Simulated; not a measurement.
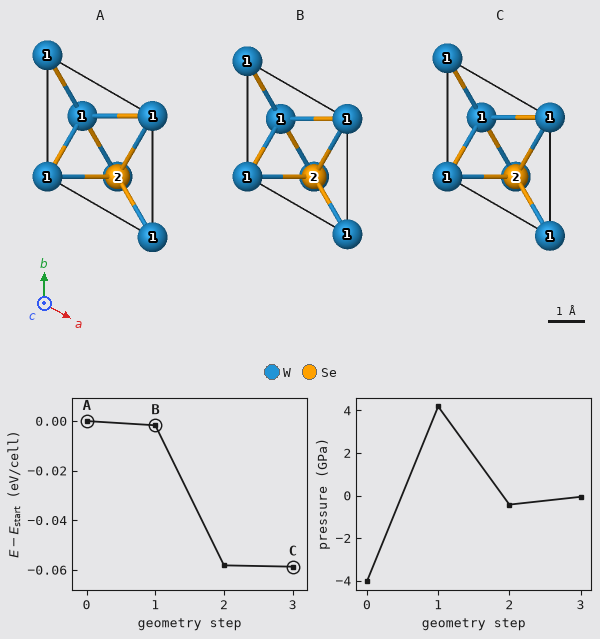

Frames of a relaxation of a crystal of WSe₂ (a generated structure, set up in R3m), marked on the history of the run. A ball-and-stick model of the conventional cell (3 times the calculation's cell), seen along the c axis. Lengths and directions refer to the drawn axes.

Case: Mo → W, S → Se on all its sites, cell and atoms relaxed.

All numbers below come from DFT PBE, scalar-relativistic, plane waves, PAW.

Input
```yaml
crystal:
  lattice:
    - [1.7019492927, 0.9826208823, 7.9491021831]
    - [-1.7019492927, 0.9826208823, 7.9491021831]
    - [0.0, -1.9652417645, 7.9491021831]
  atoms:
    - { symbol: W, position: [0.9997777379, 0.9997777379, 0.9997777379] }
    - { symbol: Se, position: [0.4031331884, 0.4031331884, 0.4031331884] }
    - { symbol: Se, position: [0.2630900737, 0.2630900737, 0.2630900737] }
basis:
  ecutwfc: 420
kpoints:
  mp_grid: { grid: [12, 12, 12] }
hamiltonian:
  xc: pbe
scf:
  occupations: { method: gaussian, width: 0.02 }
output:
  forces: true
  stress: true
  eigenvalues: true
relax:
  adjacent_minimum: "off"
  f_tol: 0.01
  max_steps: 60
  cell: { stress_tol: 0.1 }
```

Launched with:
```bash
dft run input.yaml --threads 1 --pin off --max-ram 2560MiB --backend cpu --events-out ev --progress --plain --runs-dir out
```

Question: Describe the path.

Answer: The run was cut off at its time limit before the relaxation converged, so the last structure is only a point on the way. The energy falls by 58.7 meV per cell of the calculation in 3 geometry steps. Largest force component: 0.34 eV/Å at the start, 0.0065 eV/Å at the end. Pressure: −4.03 GPa at the start and −0.06 GPa at the end. The largest moves relative to the cell, 0.010 Å, are those of Se2 and Se3. Se2 goes along −c. W stays in place. The drawn cell changes as follows: a = b 3.404 → 3.321 Å (−2.4 %), c 23.847 → 23.832 Å (−0.1 %); the volume changes by −4.9 %. Near-neighbour distances that change, for instance: W1–Se2 2.579 → 2.548 Å. The space group stays R3m (No. 160). From step 0 to 1: Se atoms move most (0.03 Å), volume −9.4 %, energy −1.7 meV per cell of the calculation. From step 1 to 3: Se atoms move most (0.02 Å), volume +5.0 %, energy −57.0 meV per cell of the calculation.

```csv
step,"E − E(0), meV/atom","largest force component, eV/Å","pressure, GPa","volume, Å³/atom"
0,0.00,0.3425,-4.03,26.588
1,-0.57,0.2063,4.19,24.080
2,-19.39,0.0392,-0.42,25.409
3,-19.57,0.0065,-0.06,25.293
```

Limits of the set-up: without a dispersion correction the spacing of layers or molecules that only dispersion holds together is unreliable.

Run time: the PBE cell relaxation behind this (3 atoms in its input) was stopped at its time limit after 86 s of wall time on one thread of Intel Xeon 6975P-C (Granite Rapids), with a peak memory of 0.66 GiB. The host was shared, so the time is rough. The program was a development build.
